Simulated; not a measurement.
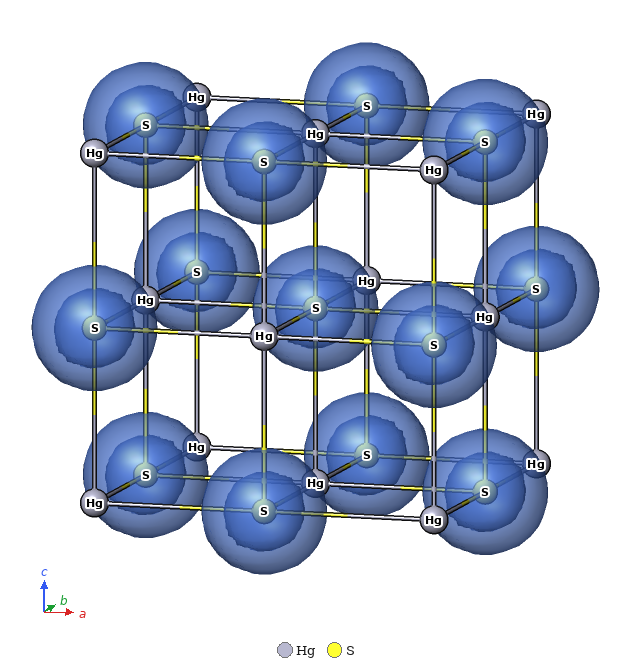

Figure 1: HgS. Isosurface of the ELF at 0.8 (blue), seen slightly off an axis. Core shells and regions of very low density are left out. Sticks mark near contacts.

Space group Fm-3m; a cell that goes back to a database of computed crystals (as listed there, or changed since), not necessarily the ambient phase.

These are results of an electronic-structure code, Kohn-Sham DFT of a periodic cell, PBE, built-in PAW, not measurements.

Core electrons are frozen (PAW), and the valence fields are smoothed inside the atomic spheres.

```
Hg S
1.0
     5.58153    0.00000    0.00000
     0.00000    5.58153    0.00000
     0.00000    0.00000    5.58153
Hg S
4 4
Direct
  0.00000 0.00000 0.00000
  0.50000 0.50000 0.00000
  0.50000 0.00000 0.50000
  0.00000 0.50000 0.50000
  0.50000 0.00000 0.00000
  0.00000 0.50000 0.00000
  0.00000 0.00000 0.50000
  0.50000 0.50000 0.50000
```

**What do the ELF domains correspond to?**

At this value the surface marks out four regions wrapped around S (the valence shell of each), counted in one cell of 8 atoms. Regions shared between cells count once. Along the contacts the grid gives the following. Hg–S (2.79 Å): the ELF peaks at about 0.85 in the valence shell of S, 0.8 Å from its nucleus, and drops to about 0.20 between the two atoms.

Timing: the PBE single point behind this (2 atoms in its input) took 0.89 s (wall time) on 2 threads of AMD EPYC 7R43 (Zen 3), with a peak memory of 0.37 GiB. Launch command: `dft run input.yaml --threads 2 --pin off --max-ram 5632MiB --backend cpu --events-out ev --progress --plain --runs-dir out`. The host was shared, and the program was a development build.
